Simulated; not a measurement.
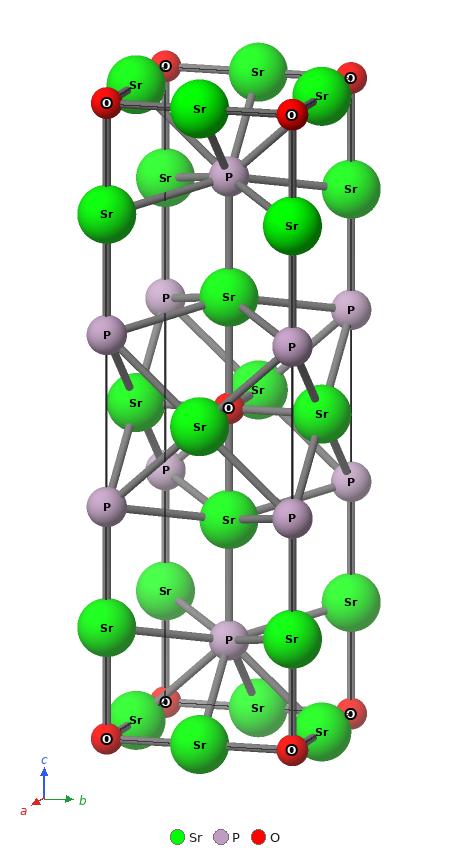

Shown here is a ball-and-stick view of the crystal, taken slightly off an axis. One conventional unit cell is framed, with atoms on its boundary repeated.

Sr₄P₂O, space group I4/mmm (No. 139), a = 4.804 Å, b = 4.804 Å, c = 15.996 Å, α = 90.00°, β = 90.00°, γ = 90.00°. Its origin is a structure listed in the Materials Project. Earlier steps of the study, as a rule a relaxation of our own, may have changed the cell and positions, so they can lie some per cent off the listed ones. An electronic-structure calculation with the program was run on it.

This one geometry was computed with an electronic-structure code (DFT, plane waves, PAW) at five levels of theory: PBE with spin-orbit coupling, HSE06, PBE0, PBE and r2SCAN. It was relaxed beforehand with r2SCAN.

How does the band gap change with the level of theory?

Answer. PBE with spin-orbit coupling: a gap of 1.21 eV, indirect; PBE: a gap of 1.22 eV, indirect; r2SCAN: a gap of 1.57 eV, indirect; HSE06: a gap of 1.93 eV, indirect; PBE0: a gap of 2.59 eV, indirect.

Collect the results in a table.

Answer.
| level | cutoff (eV) | k-mesh of the run's cell | gap (eV) | pressure (GPa) |
| --- | --- | --- | --- | --- |
| PBE with spin-orbit coupling | 420 | 8×8×8 | 1.21 | 0.5 |
| HSE06 | 420 | 4×4×4 | 1.93 | -0.2 |
| PBE0 | 420 | 4×4×4 | 2.59 | -0.3 |
| PBE | 420 | 8×8×8 | 1.22 | 0.5 |
| r2SCAN | 500 | 8×8×8 | 1.57 | 0.0 |

Gaps are taken on the k-mesh, the band path or extra points of each run.

Timing: 5 timed runs behind this (inputs of 7 atoms) needed 7.4 s to 2.1 min of wall time each (median 58 s), on 4 threads of Arm Neoverse V2. Among them: PBE band structure, 7.4 s; r2SCAN single point, 12 s; HSE06 single point, 1.8 min; PBE0 single point, 2.1 min. The times give a sense of scale, and aren't a controlled comparison. The hosts were shared, and the program was a development build.
